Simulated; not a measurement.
Ge

Input

```
crystal:
  lattice:
    - [0.0, 2.8853454, 2.82877]
    - [2.7721946, 0.0, 2.82877]
    - [2.7721946, 2.8853454, 0.0]
  atoms:
    - { symbol: Ge, position: [0.5, 0.5, 0.5] }
    - { symbol: Ge, position: [0.75, 0.75, 0.75] }
basis:
  ecutwfc: 420
kpoints:
  mp_grid: { grid: [14, 14, 14] }
hamiltonian:
  xc: pbesol
scf:
  occupations: { method: gaussian, width: 0.15 }
output:
  forces: true
  stress: true
  eigenvalues: true
  write_density: true
  write_potential: true
  elf: true
  volumetric_format: npy
```

Run with:

```sh
dft run input.yaml --threads 1 --pin off --max-ram 2560MiB --backend cpu --events-out ev --progress --plain --runs-dir out
```

Below, planes, directions and counts refer to the conventional cell (a = 5.54 Å, b = 5.66 Å, c = 5.77 Å, α = 90.00°, β = 90.00°, γ = 90.00°).

Space group Fddd; changed on purpose from its base cell (strain -0.0200 x Voigt [1, -1, 0, 0, 0, 0], atoms carried along).

The calculation used DFT PBEsol, scalar-relativistic, plane waves, PAW.

Q: What will maps of the valence pseudo-density and electron localisation function show?

A: Ge–Ge (2.45 Å): the density is about 0.5 e/Å³ at the midpoint; the ELF peaks at about 0.75 between the atoms (a covalent bond).

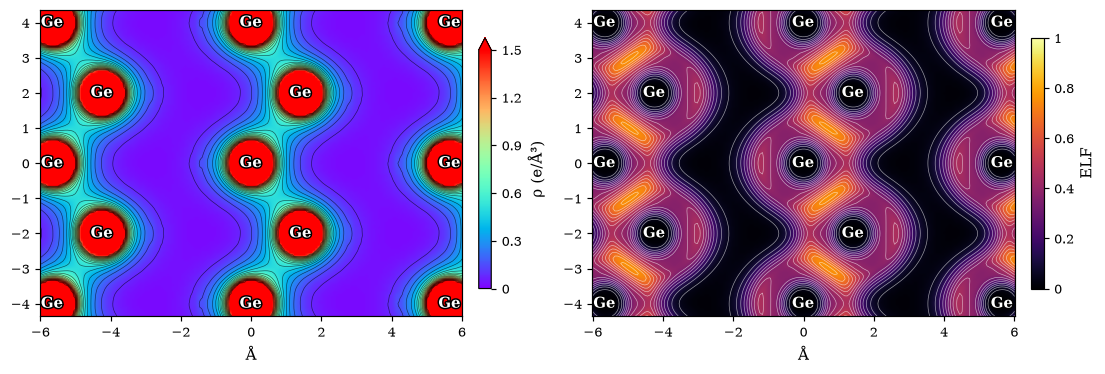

Computed valence pseudo-density and electron localisation function on the (101) plane of the conventional cell, in this order. 

The density is the valence pseudo-density of a PAW calculation; it isn't the true density close to the nuclei.

Cost: the PBEsol single point behind this (2 atoms in its input) took 12 s of wall time on one thread of Intel Xeon 6975P-C (Granite Rapids), with a peak memory of 0.57 GiB. The host was shared, and the program was a development build.
